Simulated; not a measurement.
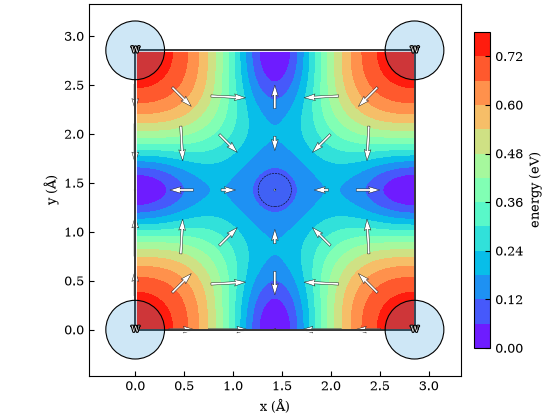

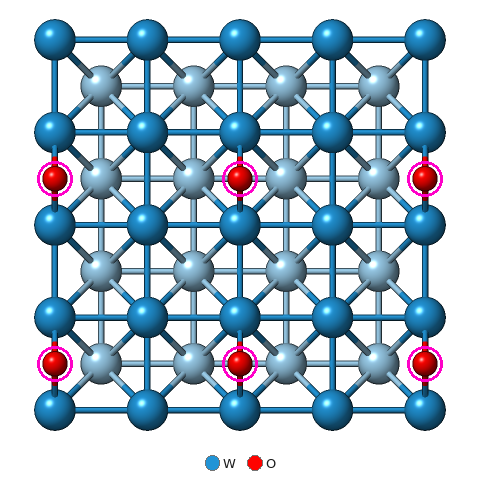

Energy landscape of O on a W(100) slab cut from the Fm-3m phase, its upper half relaxed before the scan (12 atoms of substrate and one adsorbate in a 2 × 2 cell). 
- O is moved over the surface cell; relaxed at each place: the height of the adsorbate's atoms; substrate rigid; the origin of the map has the adsorbate above W9.
- Places are given modulo a cell vector. The map is drawn in real space over the plane of the surface.
- The scan uses a 6 × 6 grid; 10 points were computed and 26 follow by symmetry.
- Places are given in fractions of the 1 × 1 surface cell.
- All energies are given in eV relative to the lowest grid point.
- The runs have no spin polarisation; a magnetic state may lie lower.
- Computed with an electronic-structure code, DFT PBE, scalar-relativistic, plane waves, PAW. Settings: cutoff 420 eV, k-mesh 5×5×1, gaussian smearing 0.1 eV, no spin polarisation.

The picture shows filled contours, arrows along the force (downhill), their lengths compressed, labelled circles for the atoms of the top layer and small ones for the second layer, the outline of one cell of the plane. Between grid points the surface is interpolated. The second picture is the structure at the lowest point; rings mark the moved atoms.

Where are the wells?

The lowest grid point is at a bridge site between two W atoms, (0/6, 3/6) of the cell vectors; the map holds 2 wells of about this depth. There is a further well near a fourfold hollow over a second-layer W atom, (3/6, 3/6) of the cell vectors (0.08 eV above the lowest at that grid point). The highest grid point, the top site over a surface W atom, (0/6, 0/6) of the cell vectors, lies 0.78 eV above the lowest. On the interpolated surface the easiest way out of the lowest well to the well at a fourfold hollow over a second-layer W atom, (3/6, 3/6) of the cell vectors passes a barrier of about 0.18 eV. At the lowest point the adsorbate has 2 W at 1.97 Å as nearest neighbours, at the highest 1 W at 1.76 Å. Its relaxed height above the top atom is 1.35 Å at the lowest and 1.76 Å at the highest point.

The values on the grid:

```
second ↓, first →   0/6   1/6   2/6   3/6   4/6   5/6
              5/6  0.69  0.62  0.36  0.11  0.36  0.62
              4/6  0.36  0.36  0.28  0.18  0.28  0.36
              3/6  0.00  0.11  0.18  0.08  0.18  0.11
              2/6  0.36  0.36  0.28  0.18  0.28  0.36
              1/6  0.69  0.62  0.36  0.11  0.36  0.62
              0/6  0.78  0.69  0.36  0.00  0.36  0.69
```

Each point was launched as `dft run input.yaml --threads 4 --pin off --max-ram 12288MiB --backend cpu --events-out ev --progress --plain --runs-dir out`. The whole map (10 points run) took 8.6 min on 4 threads of Intel(R) Xeon(R) Platinum 8259CL CPU @ 2.50GHz (Skylake/Cascade Lake) (shared host).

PAW datasets: the set soft_1.
